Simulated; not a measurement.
Given this structure:

```xyz
3
Lattice="4.5674 0.0000 0.0000 -2.2837 3.9555 0.0000 0.0000 0.0000 2.8262" Properties=species:S:1:pos:R:3 pbc="T T T"
Ti    0.0000    0.0000    0.0000
Ti    0.0000    2.6370    1.4131
Ti    2.2837    1.3185    1.4131
```

Question: Say what kind of structure these coordinates give.

Answer: The element is titanium. Its lattice is primitive hexagonal, its space group P6/mmm (No. 191). Its structure type: ω phase (AlB₂-like). The cell holds three atoms. The coordination, counted out to bonding distance, is Ti 2 to 5 (mean 4.0). Some metal-metal contacts may not be counted.

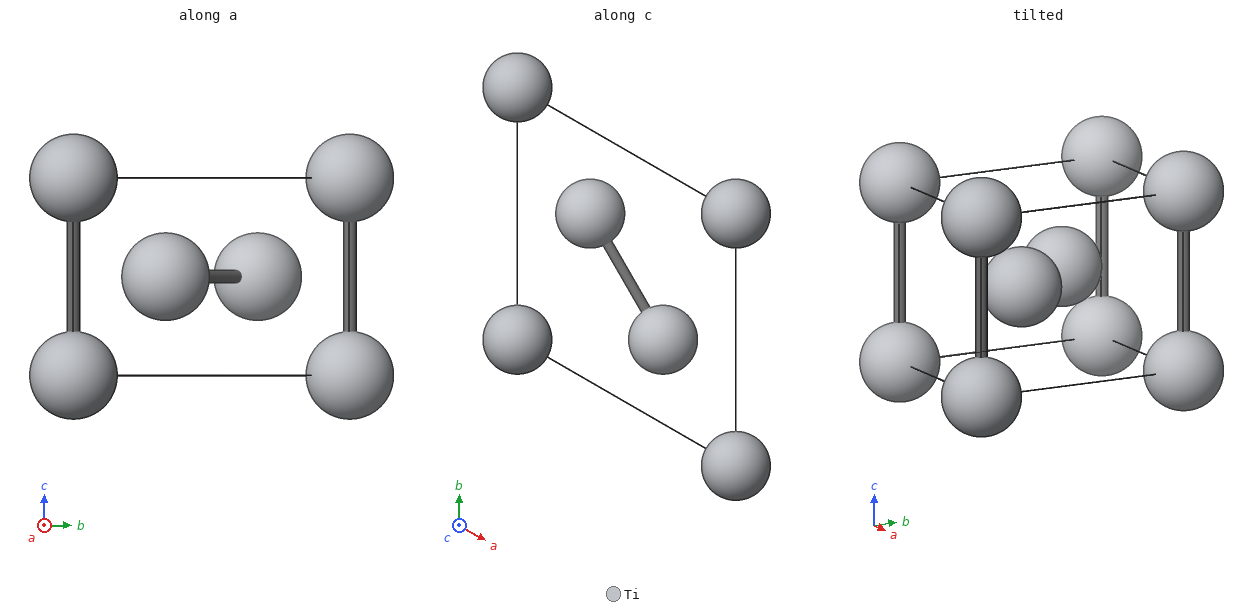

The figure gives a ball-and-stick picture of the atoms, viewed along the a axis, along the c axis and slightly off an axis. The outline marks the conventional unit cell.

Its origin is a structure listed in the Materials Project. Earlier steps of the study may have refined or changed the cell and positions. An electronic-structure calculation with the program was run on it.

Time and hardware: the r2SCAN single point behind this (3 atoms in its input) took 4.4 s (wall time) on one thread (processor not recorded). The program was a development build.
